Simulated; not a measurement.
**Bi₂WO₆: density, localisation and related maps**

```
Bi W O
1.0
     5.41779    0.00000    0.00000
     0.00000   16.28903    0.00000
     0.00000    0.00000    5.40740
Bi W O
8 4 24
Direct
  0.02104 0.67240 0.03288
  0.02104 0.17240 0.53288
  0.97896 0.32760 0.03288
  0.97896 0.82760 0.53288
  0.47896 0.17240 0.03288
  0.47896 0.67240 0.53288
  0.52104 0.82760 0.03288
  0.52104 0.32760 0.53288
  0.50000 0.50000 0.00735
  0.50000 0.00000 0.50735
  0.00000 0.00000 0.00735
  0.00000 0.50000 0.50735
  0.42244 0.10902 0.43885
  0.42244 0.60902 0.93885
  0.57756 0.89098 0.43885
  0.57756 0.39098 0.93885
  0.07756 0.60902 0.43885
  0.07756 0.10902 0.93885
  0.92244 0.39098 0.43885
  0.92244 0.89098 0.93885
  0.24670 0.97941 0.22229
  0.24670 0.47941 0.72229
  0.75330 0.02059 0.22229
  0.75330 0.52059 0.72229
  0.75948 0.74891 0.25731
  0.75948 0.24891 0.75731
  0.24052 0.25109 0.25731
  0.24052 0.75109 0.75731
  0.74052 0.24891 0.25731
  0.74052 0.74891 0.75731
  0.25948 0.75109 0.25731
  0.25948 0.25109 0.75731
  0.74670 0.52059 0.22229
  0.74670 0.02059 0.72229
  0.25330 0.47941 0.22229
  0.25330 0.97941 0.72229
```

Space group Aea2; a structure from a database of computed crystals, not necessarily the ambient phase.

Computed with DFT LDA, scalar-relativistic, plane waves, PAW.

The density is the valence pseudo-density of a PAW calculation; it isn't the true density close to the nuclei.

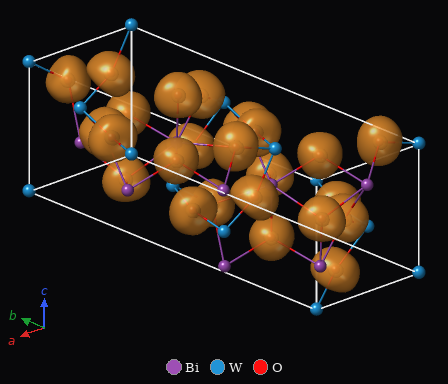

Figure 1. Isosurface of the electron localisation function at 0.6 (orange), seen at an oblique angle. Only the valence region is drawn (cores and ρ < 0.01 e/Å³ removed). Sticks mark near contacts.

> Describe the localisation domains.

The ELF exceeds this value in 24 regions wrapped around O (the valence shell of each), counted in one cell of 36 atoms. Any copies at cell faces, edges or corners count once. Profiles from the grid: W–O (1.80 Å): the ELF peaks at about 0.80 in the valence shell of O, 0.5 Å from its nucleus, and drops to about 0.30 between the two atoms. Bi–O (2.19 Å): the ELF peaks at about 0.80 in the valence shell of O, 0.6 Å from its nucleus, and drops to about 0.25 between the two atoms; no localised pair shows between them.

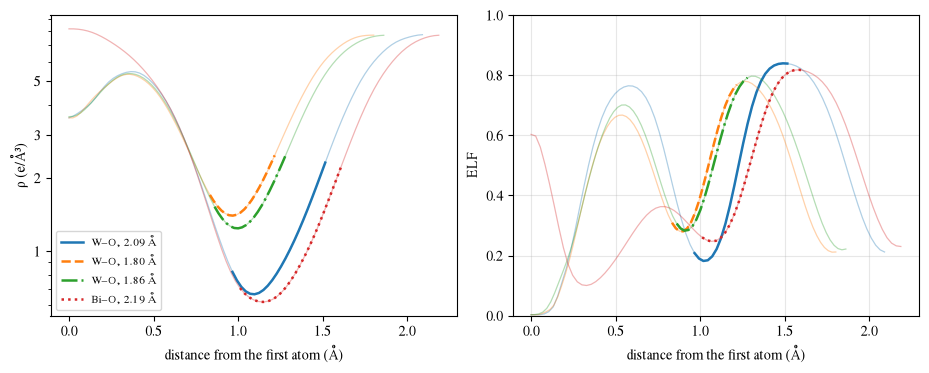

Figure 2. Valence charge density (pseudo) and electron localisation function along straight lines between neighbouring atoms. Thin, pale parts lie inside the atomic spheres.

> Compare the contacts.

W–O (2.09 Å): ρ at the midpoint is about 0.68 e/Å³; the ELF peaks at about 0.85 in the valence shell of O, 0.6 Å from its nucleus, and drops to about 0.20 between the two atoms.
W–O (1.80 Å): ρ is about 1.5 e/Å³ halfway; the ELF peaks at about 0.80 in the valence shell of O, 0.5 Å from its nucleus, and drops to about 0.30 between the two atoms.
W–O (1.86 Å): ρ is about 1.3 e/Å³ halfway; the ELF peaks at about 0.80 in the valence shell of O, 0.6 Å from its nucleus, and drops to about 0.30 between the two atoms.
Bi–O (2.19 Å): the density is about 0.63 e/Å³ at the midpoint; the ELF peaks at about 0.80 in the valence shell of O, 0.6 Å from its nucleus, and drops to about 0.25 between the two atoms; no localised pair shows between them.

> Metal or insulator at this level of theory?

It is gapped, with a Kohn–Sham gap of 1.7 eV on the k-point mesh, an upper bound to the gap of this method.

The LDA single point behind this (18 atoms in its input) took 3.6 min on 8 threads of Arm Neoverse V1, with a peak memory of 3.4 GiB. The command was `dft run input.yaml --threads 8 --pin off --max-ram 22528MiB --backend cpu --events-out ev --progress --plain --runs-dir out`. The host was shared with other jobs. The program was a development build.
